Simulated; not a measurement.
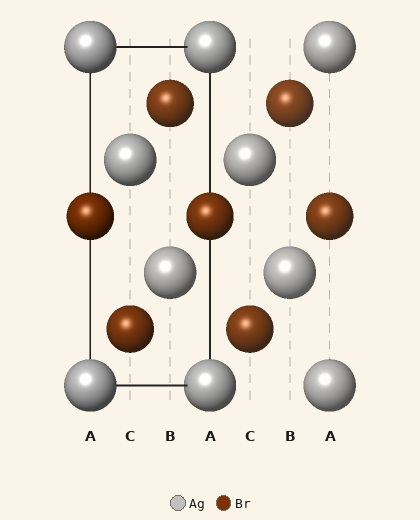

Projection along an edge of the hexagonal mesh, stacking direction [111] upwards. The dashed lines mark the three columns A (0, 0), B (1/3, 2/3) and C (2/3, 1/3). The box is the hexagonal cell of the face-centred cubic lattice. The sequence starts with the first layer at or above the cell's origin.

System AgBr; source of the atomic positions: a calculation's input that goes back to an entry of the Crystallography Open Database (an earlier step may have relaxed or displaced it).

Q: List the layers of one repeat.

A: Ag(A) – Br(C) – Ag(B) – Br(A) – Ag(C) – Br(B) (six layers in 10.12 Å).

Q: How are the Br layers alone stacked?

A: Br layers alone: CAB, the cubic close-packed type.

Q: Which positions between or in the Br layers do the other atoms fill?

A: Ag: three octahedral sites, counted in one hexagonal cell.

Run time: a run of the PBE single point behind this (2 atoms in its input) needed 11 s of wall time on one thread of Arm Neoverse V2. The host was shared with other jobs. The program was a development build.
